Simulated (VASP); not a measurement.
Geometry relaxation, with input and output: AlCo

System: AlCo (2 atoms in the cell).
Method: Kohn-Sham DFT of a periodic cell, r2SCAN, VASP PAW PBE potentials, recommended, no spin polarisation (VASP 6.6.1).

The structure derives from a Materials Project entry.

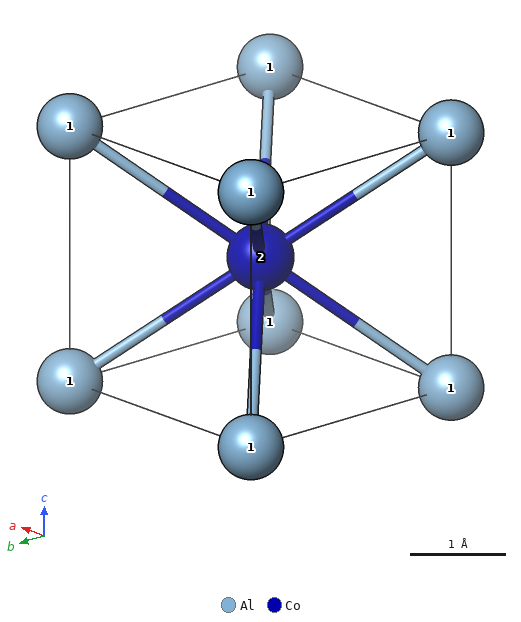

Figure 1. The structure as given in the input (ball-and-stick view of the cell of the calculation, seen at an oblique angle; atoms are numbered from 1 in the order of the input).

### Key numbers

- outcome: converged
- space group (tolerance 0.01 Å): Pm-3m (221)
- electrons treated: 12
- free energy: −21.0590 eV
- Fermi energy: 10.412 eV
- gap on the k-point mesh: none (metallic)
- pressure: −7.21 GPa
- final volume: 23.36 Å³
- largest force (length of the vector): under 0.001 eV/Å
- hardware: 1 thread of Intel Xeon (Granite Rapids), 64 GiB of memory available, shared host
- wall time: 33 s
- peak memory: 0.17 GiB

### Remarks

The run has no spin polarisation, so a magnetic state may lie lower. The cell is under a tension of 7.2 GPa at this level, so it is not at its volume of zero pressure.

### INCAR
```
SYSTEM = AlCo
  PREC = Accurate
  ENCUT = 600
  EDIFF = 1E-7
  ISMEAR = 1
  SIGMA = 0.1
  LREAL = .FALSE.
  LASPH = .TRUE.
  NELM = 80
  ALGO = Normal
  ISIF = 2
  LWAVE = .FALSE.
  LCHARG = .FALSE.
  METAGGA = R2SCAN
  LMIXTAU = .TRUE.
  IBRION = 2
  NSW = 40
  EDIFFG = -0.01
```

### KPOINTS
```
Automatic mesh
0
G
  14 14 14
  0 0 0
```

### POSCAR
```
AlCo                                    
1.0
    2.8584809610     -0.0000000000     -0.0000000000
   -0.0000000000      2.8584809610     -0.0000000000
    0.0000000000     -0.0000000000      2.8584809610
  Al              Co            
     1     1
Direct
     0.0000000000000000    0.0000000000000000    0.0000000000000000
     0.5000000000000000    0.5000000000000000    0.5000000000000000
```

Command:
```bash
cat potpaw_PBE.64/Al/POTCAR potpaw_PBE.64/Co/POTCAR > POTCAR
mpirun -np 1 vasp_std > vasp.out
```

### OSZICAR
```
N       E                     dE             d eps       ncg     rms          rms(c)
DAV:   1     0.301439441590E+02    0.30144E+02   -0.61533E+03  2408   0.146E+03
DAV:   2    -0.228453717707E+02   -0.52989E+02   -0.50327E+02  2404   0.206E+02
DAV:   3    -0.242780460294E+02   -0.14327E+01   -0.14185E+01  2836   0.449E+01
DAV:   4    -0.243045296539E+02   -0.26484E-01   -0.26459E-01  2952   0.537E+00
DAV:   5    -0.243054336166E+02   -0.90396E-03   -0.90393E-03  2758   0.101E+00    0.137E+01
DAV:   6    -0.260494787471E+02   -0.17440E+01   -0.83545E+01  2660   0.148E+02    0.193E+01
DAV:   7    -0.210197504600E+02    0.50297E+01   -0.33754E+01  2650   0.854E+01    0.199E+00
DAV:   8    -0.210814114166E+02   -0.61661E-01   -0.54394E-01  2802   0.918E+00    0.204E+00
DAV:   9    -0.210620110681E+02    0.19400E-01   -0.30709E-01  2706   0.934E+00    0.773E-01
DAV:  10    -0.210539439313E+02    0.80671E-02   -0.39258E-02  2678   0.343E+00    0.219E-01
DAV:  11    -0.210590257200E+02   -0.50818E-02   -0.32276E-03  2492   0.584E-01    0.118E-01
DAV:  12    -0.210590212196E+02    0.45004E-05   -0.94875E-05  3114   0.137E-01    0.221E-02
DAV:  13    -0.210590219817E+02   -0.76206E-06   -0.16669E-05  2720   0.729E-02    0.690E-03
DAV:  14    -0.210590200854E+02    0.18962E-05   -0.31071E-06  2610   0.266E-02    0.296E-03
DAV:  15    -0.210590203253E+02   -0.23990E-06   -0.12382E-06  2472   0.165E-02    0.203E-03
DAV:  16    -0.210590203311E+02   -0.57237E-08   -0.15916E-07  1268   0.740E-03
   1 F= -.21059020E+02 E0= -.21059155E+02  d E =-.210590E+02
```

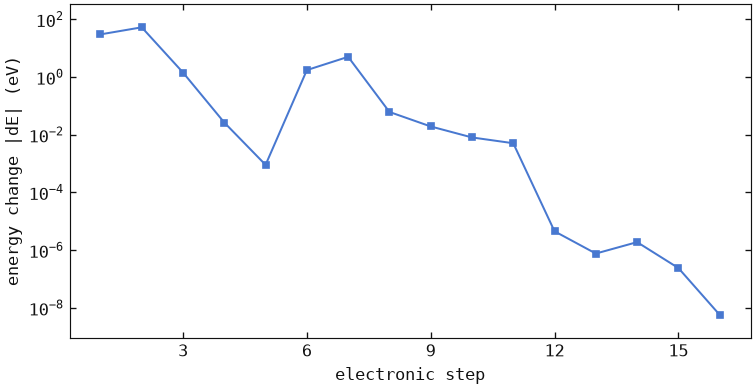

Figure 2. Convergence of the self-consistent field: energy change |dE| against the electronic step. It takes 16 electronic steps. The density is held fixed in the first few steps, and dE rises again when its update begins.

### Parts of OUTCAR
```
SYSTEM = AlCo
   PREC = Accurate
   ENCUT = 600
   EDIFF = 1E-7
   ISMEAR = 1
   LREAL = .FALSE.
   LASPH = .TRUE.
   NELM = 80
   ISIF = 2
   METAGGA = R2SCAN
   IBRION = 2
   NSW = 40
   EDIFFG = -0.01

 ion  position               nearest neighbor table
   1  0.000  0.000  0.000-   2 2.48   2 2.48   2 2.48   2 2.48   2 2.48   2 2.48   2 2.48   2 2.48

   2  0.500  0.500  0.500-   1 2.48   1 2.48   1 2.48   1 2.48   1 2.48   1 2.48   1 2.48   1 2.48

  LATTYP: Found a simple cubic cell.
 ALAT       =     2.8584809610

  Lattice vectors:

 A1 = (   2.8584809610,   0.0000000000,   0.0000000000)
 A2 = (   0.0000000000,   2.8584809610,   0.0000000000)
 A3 = (   0.0000000000,   0.0000000000,   2.8584809610)

Analysis of symmetry for initial positions (statically):
=====================================================================
 Subroutine PRICEL returns:
 Original cell was already a primitive cell.

 Routine SETGRP: Setting up the symmetry group for a
 simple cubic supercell.

 Subroutine GETGRP returns: Found 48 space group operations
 (whereof 48 operations were pure point group operations)
 out of a pool of 48 trial point group operations.

The static configuration has the point symmetry O_h .

Analysis of symmetry for dynamics (positions and initial velocities):
=====================================================================
 Subroutine PRICEL returns:
 Original cell was already a primitive cell.

 Routine SETGRP: Setting up the symmetry group for a
 simple cubic supercell.

 Subroutine GETGRP returns: Found 48 space group operations
 (whereof 48 operations were pure point group operations)
 out of a pool of 48 trial point group operations.

The dynamic configuration has the point symmetry O_h .

 Subroutine INISYM returns: Found 48 space group operations
 (whereof 48 operations are pure point group operations),
 and found     1 'primitive' translations

----------------------------------------------------------------------------------------

                                     Primitive cell

  volume of cell :      23.3564

  direct lattice vectors                    reciprocal lattice vectors
     2.858480961  0.000000000  0.000000000     0.349836159  0.000000000  0.000000000
     0.000000000  2.858480961  0.000000000     0.000000000  0.349836159  0.000000000
     0.000000000  0.000000000  2.858480961     0.000000000  0.000000000  0.349836159

  length of vectors
     2.858480961  2.858480961  2.858480961     0.349836159  0.349836159  0.349836159

  position of ions in fractional coordinates (direct lattice)
     0.000000000  0.000000000  0.000000000
     0.500000000  0.500000000  0.500000000

  ion indices of the primitive-cell ions
   primitive index   ion index
                 1           1
                 2           2

----------------------------------------------------------------------------------------

 KPOINTS: Automatic mesh

Automatic generation of k-mesh.
 Grid dimensions read from file:
 generate k-points for:   14   14   14

 Generating k-lattice:

  Cartesian coordinates                     Fractional coordinates (reciprocal lattice)
     0.024988297  0.000000000  0.000000000     0.071428571  0.000000000  0.000000000
     0.000000000  0.024988297  0.000000000     0.000000000  0.071428571  0.000000000
     0.000000000  0.000000000  0.024988297     0.000000000  0.000000000  0.071428571

  Length of vectors
     0.024988297  0.024988297  0.024988297

  Shift w.r.t. Gamma in fractional coordinates (k-lattice)
     0.000000000  0.000000000  0.000000000

 Subroutine IBZKPT returns following result:
 ===========================================

 Found    120 irreducible k-points:

 Following reciprocal coordinates:
            Coordinates               Weight
  0.000000  0.000000  0.000000      1.000000
  0.071429  0.000000  0.000000      6.000000
  0.142857  0.000000  0.000000      6.000000
  0.214286  0.000000  0.000000      6.000000
  0.285714  0.000000  0.000000      6.000000
  0.357143  0.000000  0.000000      6.000000
  0.428571  0.000000  0.000000      6.000000
  0.500000  0.000000  0.000000      3.000000
  0.071429  0.071429  0.000000     12.000000
  0.142857  0.071429  0.000000     24.000000
  0.214286  0.071429  0.000000     24.000000
  0.285714  0.071429  0.000000     24.000000
  0.357143  0.071429  0.000000     24.000000
  0.428571  0.071429  0.000000     24.000000
  0.500000  0.071429  0.000000     12.000000
  0.142857  0.142857  0.000000     12.000000
  0.214286  0.142857  0.000000     24.000000
  0.285714  0.142857  0.000000     24.000000
  0.357143  0.142857  0.000000     24.000000
  0.428571  0.142857  0.000000     24.000000
  0.500000  0.142857  0.000000     12.000000
  0.214286  0.214286  0.000000     12.000000
  0.285714  0.214286  0.000000     24.000000
  0.357143  0.214286  0.000000     24.000000
 [... further k-points ...]
   k-points           NKPTS =    120   k-points in BZ     NKDIM =    120   number of bands    NBANDS=     10
   number of dos      NEDOS =    301   number of ions     NIONS =      2
   total plane-waves  NPLWV =  13824
   dimension x,y,z NGX =    24 NGY =   24 NGZ =   24
   dimension x,y,z NGXF=    48 NGYF=   48 NGZF=   48
   ions per type =               1   1
   NGX,Y,Z   is equivalent  to a cutoff of  13.96, 13.96, 13.96 a.u.
   NGXF,Y,Z  is equivalent  to a cutoff of  27.92, 27.92, 27.92 a.u.
 SYSTEM =  AlCo
   PREC   = accura    normal or accurate (medium, high low for compatibility)
   ISTART =      0    job   : 0-new  1-cont  2-samecut
   ICHARG =      2    charge: 1-file 2-atom 10-const
   ISPIN  =      1    spin polarized calculation?
   LNONCOLLINEAR =      F non collinear calculations
   LSORBIT =      F    spin-orbit coupling
   LASPH  =      T    aspherical Exc in radial PAW
   ENCUT  =  600.0 eV  44.10 Ry    6.64 a.u.   5.71  5.71  5.71*2*pi/ulx,y,z
   NELM   =     80;   NELMIN=  2; NELMDL= -5     # of ELM steps
   EDIFF  = 0.1E-06   stopping-criterion for ELM
   LREAL  =      F    real-space projection
   EDIFFG = -.1E-01   stopping-criterion for IOM
   NSW    =     40    number of steps for IOM
   IBRION =      2    ionic relax: 0-MD 1-quasi-New 2-CG
   NFREE  =      1    steps in history (QN), initial steepest desc. (CG)
   ISIF   =      2    stress and relaxation
   ISYM   =      2    0-nonsym 1-usesym 2-fastsym
   POTIM  = 0.5000    time-step for ionic-motion
   TEBEG  =    0.0;   TEEND  =   0.0 temperature during run
   PSTRESS=    0.0 pullay stress
   NELECT =      12.0000    total number of electrons
   NUPDOWN=      -1.0000    fix difference up-down
   EMIN   =  10.00;   EMAX   =-10.00  energy-range for DOS
   EFERMI =   0.00;   METHOD = LEGACY
   ISMEAR =     1;   SIGMA  =   0.10  broadening in eV -4-tet -1-fermi 0-gaus
   EFERMI_NEDOS =   21; number of points for ismear=-14 and -15
   IALGO  =     38    algorithm
   IMIX   =      4    mixing-type and parameters
     AMIX     =   0.40;   BMIX     =  1.00
     AMIX_MAG =   1.60;   BMIX_MAG =  1.00
  volume/ion in A,a.u.               =      11.68        78.81
  Fermi-wavevector in a.u.,A,eV,Ry     =   1.311193  2.477795 23.391503  1.719227
  Thomas-Fermi vector in A             =   2.441671
   LORBIT       =      0    0 simple, 1 ext, 2 COOP (PROOUT), +10 PAW based schemes
   METAGGA = R2SCAN    functional components
   LHFCALC =     F    Hartree Fock is set to
   AEXX    =    0.0000 exact exchange contribution
   IVDW    =     0    specifies the selected vdW correction
   LEPSILON=     F    determine dielectric tensor
   LRPA    =     F    only Hartree local field effects (RPA)
 conjugate gradient relaxation of ions
 non-spin polarized calculation
 Methfessel and Paxton  Order N= 1 SIGMA  =   0.10
  energy-cutoff  :      600.00
  volume of cell :       23.36
 maximum number of plane-waves:       804
 NGX is ok and might be reduce to    24
   NGX = 11   NGY = 11   NGZ = 11

 number of electron      11.9999997 magnetization

 Free energy of the ion-electron system (eV)
  ---------------------------------------------------
  ext. energy  EPLUGINS =         0.00000000
  ---------------------------------------------------
  free energy    TOTEN  =       -21.05902033 eV

  energy without entropy =      -21.05942442  energy(sigma->0) =      -21.05915503

 E-fermi :  10.4124     XC(G=0): -13.2074     alpha+bet :-18.7445

 val. band max:       10.4017973590   @ k =   0.4286   0.4286   0.0714
 cond. band min:      10.4138050828   @ k =   0.4286   0.4286   0.3571
 fundamental gap:      0.0120077238
 Fermi energy:        10.4123601592

 k-point     1 :       0.0000    0.0000    0.0000
  band No.  band energies     occupation
      1      -1.2730      2.00000
      2       7.3677      2.00000
      3       7.3677      2.00000
      4       9.3160      2.00000
      5       9.3160      2.00000
      6       9.3160      2.00000
      7      16.6521      0.00000
      8      16.6521      0.00000
      9      16.6521      0.00000
     10      19.3364      0.00000

 k-point     2 :       0.0714    0.0000    0.0000
  band No.  band energies     occupation
      1      -1.1718      2.00000
      2       7.3533      2.00000
      3       7.3968      2.00000
      4       9.2641      2.00000
      5       9.2641      2.00000
      6       9.3215      2.00000
      7      15.6507      0.00000
      8      16.7909      0.00000
      9      16.7909      0.00000
     10      19.3274      0.00000

 k-point     3 :       0.1429    0.0000    0.0000
  band No.  band energies     occupation
      1      -0.8697      2.00000
      2       7.2798      2.00000
      3       7.4793      2.00000
      4       9.1248      2.00000
      5       9.1248      2.00000
      6       9.3367      2.00000
      7      14.0347      0.00000
      8      17.1917      0.00000
      9      17.1917      0.00000
     10      19.3007      0.00000

 k-point     4 :       0.2143    0.0000    0.0000
  band No.  band energies     occupation
      1      -0.3720      2.00000
      2       7.0494      2.00000
      3       7.6021      2.00000
      4       8.9372      2.00000
      5       8.9372      2.00000
      6       9.3588      2.00000
      7      12.5706      0.00000
      8      17.8178      0.00000
      9      17.8178      0.00000
     10      19.2579      0.00000

 k-point     5 :       0.2857    0.0000    0.0000
  band No.  band energies     occupation
      1       0.3122      2.00000
      2       6.5149      2.00000
      3       7.7434      2.00000
      4       8.7444      2.00000
      5       8.7444      2.00000
      6       9.3834      2.00000
      7      11.5085     -0.00000
      8      18.6282      0.00000
      9      18.6282      0.00000
     10      19.2037      0.00000

 [... the levels of 18 k-points are left out ...]

 k-point    24 :       0.3571    0.2143    0.0000
  band No.  band energies     occupation
      1       1.9741      2.00000
      2       6.1005      2.00000
      3       7.7681      2.00000
      4       8.4089      2.00000
      5       8.6537      2.00000
      6       9.0731      2.00000
      7      11.0875     -0.00000
      8      14.9931      0.00000
      9      19.0890      0.00000
     10      20.6375      0.00000

 [... further k-points ...]

------------------------ aborting loop because EDIFF is reached ----------------------------------------

  FORCE on cell =-STRESS in cart. coord.  units (eV):
  Direction    XX          YY          ZZ          XY          YZ          ZX
  --------------------------------------------------------------------------------------
  -------------------------------------------------------------------------------------
  Total       -1.0516632     -1.0516632     -1.0516632     -0.0000000     -0.0000000     -0.0000000
  in kB      -72.1408685    -72.1408685    -72.1408685     -0.0000000     -0.0000000     -0.0000000
  external PRESSURE =     -72.1408685 kB  Pullay stress =       0.0000000 kB

 VOLUME and BASIS-vectors are now :
 -----------------------------------------------------------------------------
  energy-cutoff  :      600.00
  volume of cell :       23.36
      direct lattice vectors                 reciprocal lattice vectors
     2.858480961  0.000000000  0.000000000     0.349836159  0.000000000  0.000000000
     0.000000000  2.858480961  0.000000000     0.000000000  0.349836159  0.000000000
     0.000000000  0.000000000  2.858480961     0.000000000  0.000000000  0.349836159

 POSITION                                       TOTAL-FORCE (eV/Angst)
 -----------------------------------------------------------------------------------
      0.00000      0.00000      0.00000         0.000000      0.000000      0.000000
      1.42924      1.42924      1.42924         0.000000      0.000000      0.000000
 -----------------------------------------------------------------------------------
    total drift:                                0.000000      0.000000     -0.000000

  FREE ENERGIE OF THE ION-ELECTRON SYSTEM (eV)
  ---------------------------------------------------
  free  energy   TOTEN  =       -21.0590203311 eV

  energy  without entropy=      -21.0594244197  energy(sigma->0) =      -21.05915503

 reached required accuracy - stopping structural energy minimisation
```

### CONTCAR
```
AlCo
   1.00000000000000
     2.8584809610000002    0.0000000000000000    0.0000000000000000
     0.0000000000000000    2.8584809610000002    0.0000000000000000
     0.0000000000000000    0.0000000000000000    2.8584809610000002
  Al              Co
     1     1
Direct
     0.0000000000000000    0.0000000000000000    0.0000000000000000
     0.5000000000000000    0.5000000000000000    0.5000000000000000

  0.00000000E+00  0.00000000E+00  0.00000000E+00
  0.00000000E+00  0.00000000E+00  0.00000000E+00
```
